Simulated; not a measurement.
The coordinates of a crystal:

```
CELL_PARAMETERS angstrom
3.76114 0.00000 0.00000
0.00000 3.76114 0.00000
0.00000 0.00000 8.75169
ATOMIC_POSITIONS crystal
Li 0.00000 0.00000 0.00000
Mg 0.50000 0.50000 0.00000
B 0.00000 0.50000 0.75000
N 0.00000 0.50000 0.90126
N 0.50000 0.00000 0.09874
Li 0.50000 0.50000 0.50000
Mg 0.00000 0.00000 0.50000
B 0.50000 0.00000 0.25000
N 0.50000 0.00000 0.40126
N 0.00000 0.50000 0.59874
```

### What would you see if this were drawn?

The solid is LiMgBN2. The space group is I-4m2 (No. 119); the lattice is body-centred tetragonal. The cell has 10 atoms, namely 2 Li, 2 Mg, 2 B, 4 N. Li is coordinated by four N at 2.07 Å. The coordination shell of Mg holds four N at 2.07 Å. The coordination shell of B holds two N in a linear arrangement at 1.32 Å. N bonds to two Li, two Mg and one B (2.07 Å to Li, 2.07 Å to Mg, 1.32 Å to B). The bonds build a three-dimensional framework.

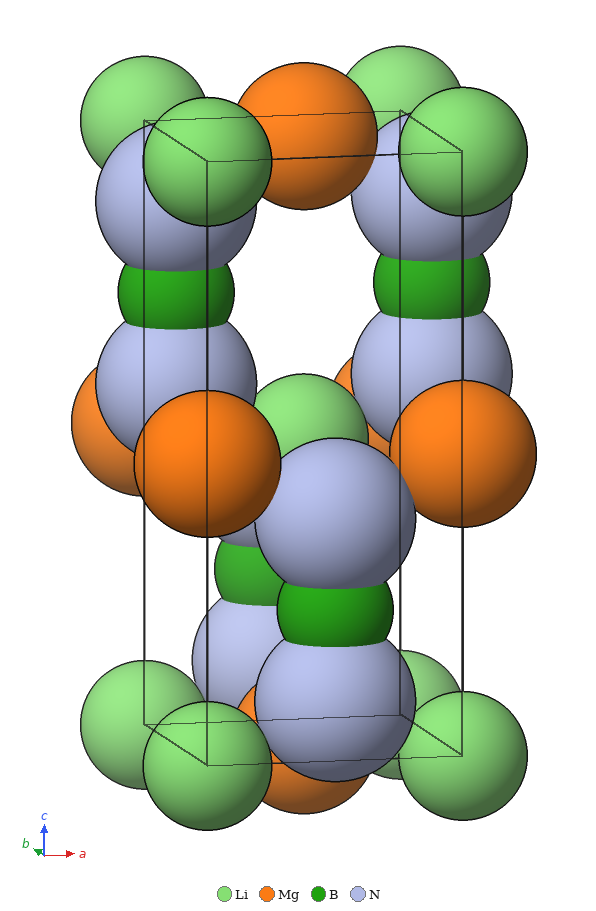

Structure drawing (space-filling), viewed slightly off an axis. One conventional unit cell is outlined, and atoms on its boundary appear in each equivalent place.

Its origin is a structure listed in the Materials Project. Earlier steps of the study may have refined or changed the cell and positions. It was run through an electronic-structure code as a DFT input.

The PBE+U single point behind this (5 atoms in its input) needed 8.3 s on one thread (processor not recorded). Command: `dft run input.yaml --threads 1 --pin off --max-ram 1331MiB --backend cpu --events-out ev --progress --plain --runs-dir out`. The program was a development build.
